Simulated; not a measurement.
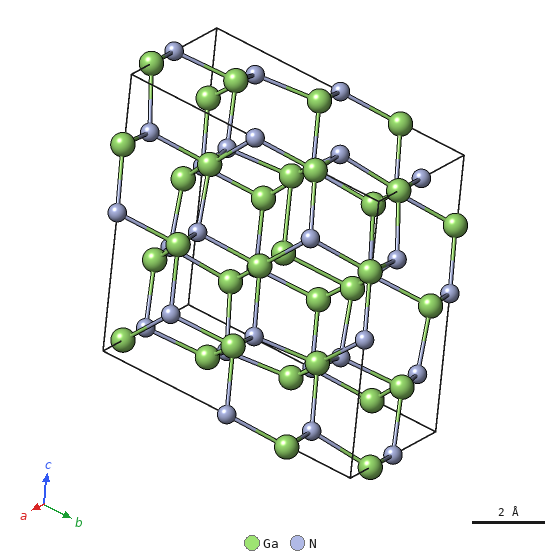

Ball-and-stick representation of a periodic structure, projected slightly off an axis. One supercell is framed, with atoms on its boundary repeated. The host is GaN, in a cell of 32 sites, and the cell carries a charge of -2.

> Describe the defect.

Gallium on a nitrogen site (an antisite). It is bonded to four Ga in a tetrahedral arrangement at about 2.2 Å.

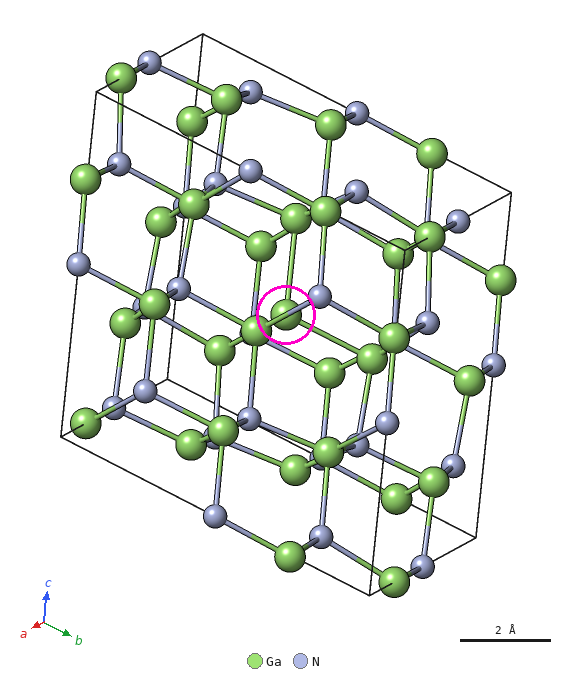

The same cell with a ring at the defect's site.

The atoms were relaxed in the host's cell with the program, DFT PBE, scalar-relativistic, plane waves, PAW.

Run time: the PBE relaxation behind this (32 atoms in its input) took 11 s (wall time) on 4 threads (processor not recorded). The program was a development build.
